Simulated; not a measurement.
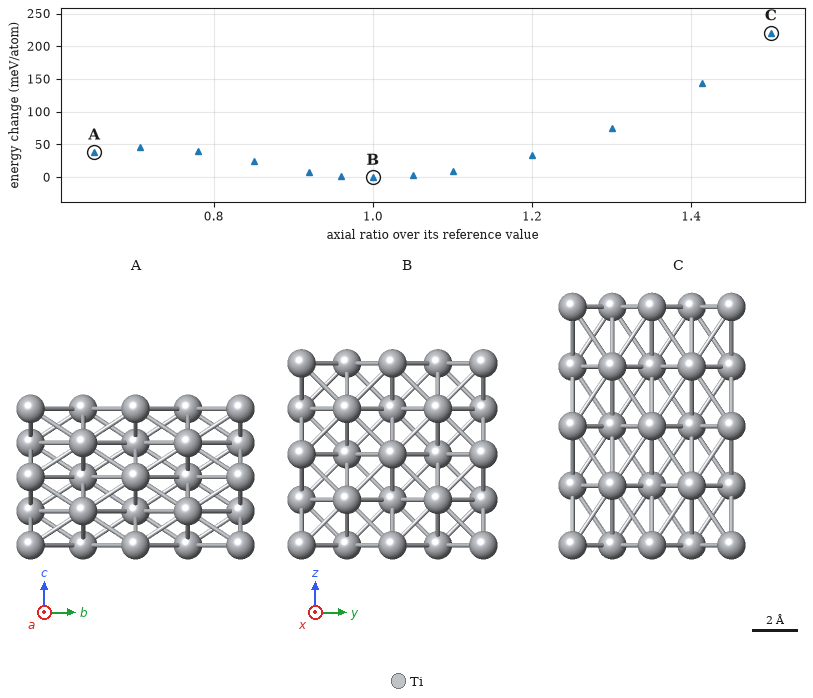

A scan of a crystal of Ti (Fm-3m): the ratio of the cell's length along z to its lengths across, counted as 1 for the reference, is changed at fixed volume (a tetragonal or Bain path), with the atoms kept at their fractional coordinates. x, y and z are the Cartesian axes of the input. The lettered frames are marked on the plot. Style: ball-and-stick. Shown: the conventional cell (4 times the calculation's cell), repeated 2 × 2 × 2 with one cell outlined, along the a axis. Lengths and directions refer to the drawn axes.

The calculation used DFT PBEsol, scalar-relativistic, plane waves, PAW. (plane-wave cutoff 420 eV; k-point mesh 22 × 22 × 22; occupations gaussian; smearing width 0.15 eV; no spin polarisation). Energies (free energies at the smearing named) are counted from the cell as listed in its source, which wasn't relaxed.

**Read off the main features of the energy profile.**

The lowest computed point lies at the relative ratio 1.00 (0.0 meV/atom). A local maximum lies at 0.707 (45.7 meV/atom). The end points stand at 38.5 meV/atom (0.65) and 220.5 meV/atom (1.50). The distortion takes the space group from Fm-3m to I4/mmm, except for Im-3m at 0.707. At the relative ratio 1.50 the cell of the drawing goes a 4.060 → 3.547 Å, b 4.060 → 3.547 Å, c 4.060 → 5.320 Å.

The computed points:

| axial ratio over its reference value | energy change (meV/atom) |
| --- | --- |
| 0.650 | 38.5 |
| 0.707 | 45.7 |
| 0.780 | 39.8 |
| 0.850 | 24.6 |
| 0.920 | 7.9 |
| 0.960 | 2.0 |
| 1.000 | 0.0 |
| 1.050 | 2.8 |
| 1.100 | 10.0 |
| 1.200 | 34.5 |
| 1.300 | 74.8 |
| 1.414 | 144.2 |
| 1.500 | 220.5 |

Timing: 13 of the runs behind this (PBEsol single point) needed 3.5 to 13 s of wall time each (median 8.7 s), on one thread of Arm Neoverse V1. Launch command: `dft run input.yaml --threads 1 --pin off --max-ram 2560MiB --backend cpu --events-out ev --progress --plain --runs-dir out`. The hosts were shared, so the times are rough. The program was a development build.
